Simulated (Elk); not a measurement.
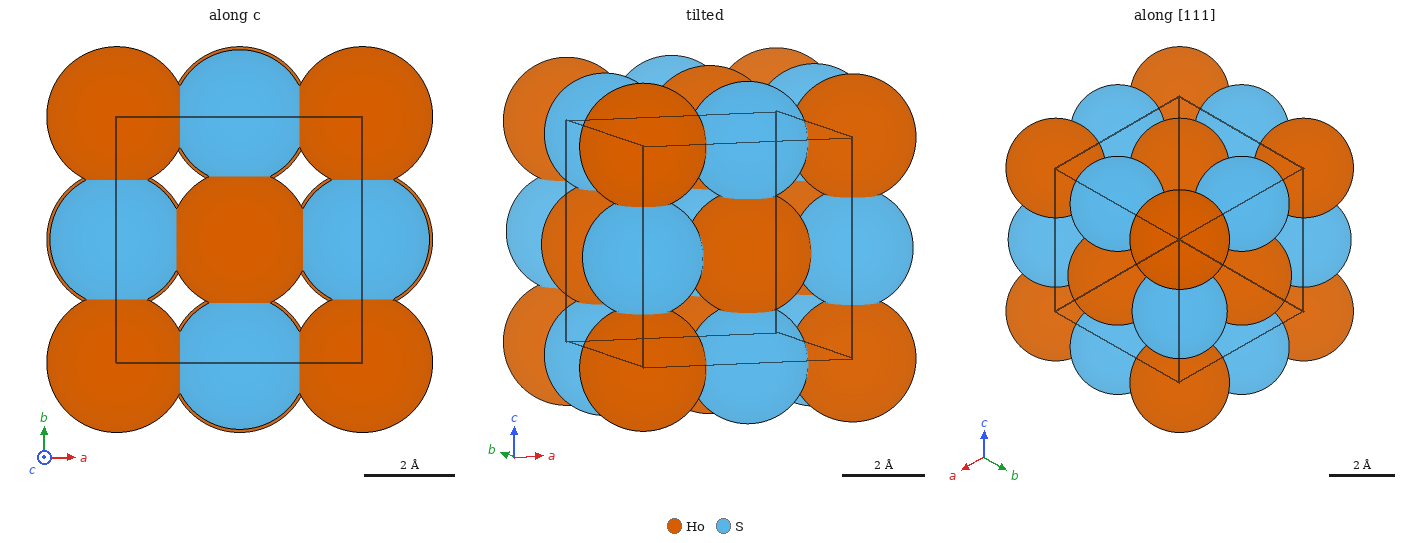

The image is a space-filling drawing of a crystal, viewed along the c axis, slightly off an axis and along [111]. The edges of the conventional unit cell are marked.

The material is HoS. The symmetry is that of Fm-3m (No. 225), on a face-centred cubic lattice. Prototype: rock salt (NaCl type). The cell comprises 4 formula units: 4 Ho, 4 S. Ho is linked to six S in an octahedral arrangement at about 2.7 Å. Each S atom is coordinated by six Ho in an octahedral arrangement at about 2.7 Å.

The model was built from a structure listed in the Materials Project. Earlier steps of the study may have refined or changed the cell and positions. Elk was used for an electronic-structure calculation on it.

Time and hardware: the Elk run behind this (2 atoms in its input) took 4.8 min of wall time on one thread (processor not recorded).
